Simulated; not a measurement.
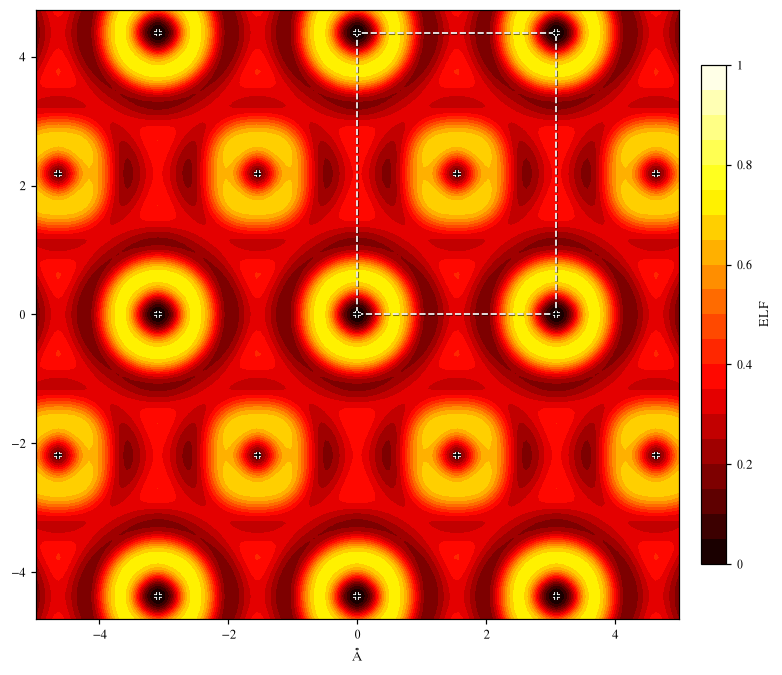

The electron localisation function on a plane through atoms (crosses mark nuclei in the plane).

Computed with an electronic-structure code, DFT LDA, scalar-relativistic, plane waves, PAW.

Candidates:
A. TaRu, a = 3.09 Å, b = 3.09 Å, c = 3.09 Å, α = 90.00°, β = 90.00°, γ = 90.00°. Space group Pm-3m; computed pressure about 8 GPa in this cell; computed without spin polarisation.
B. TiAl3, a = 3.86 Å, b = 3.86 Å, c = 3.86 Å, α = 90.00°, β = 90.00°, γ = 90.00°. Space group Pm-3m; a cell that goes back to a database of computed crystals (as listed there, or changed since), not necessarily the ambient phase; computed pressure about 5 GPa in this cell; computed without spin polarisation.

**Which system is this?**

Candidate A: TaRu on the (011) plane of the conventional cell, which holds Ta and Ru. Ta–Ru (2.68 Å): the ELF is about 0.30 at the midpoint: no shared electron pair shows on this line.

Of two timed runs behind this (LDA cell relaxation; inputs of 2 to 4 atoms), the shorter took 53 s of wall time and the longer 66 s, on one thread of Intel Xeon at 2.5 GHz (Skylake/Cascade Lake). The hosts were shared with other jobs. The program was a development build.
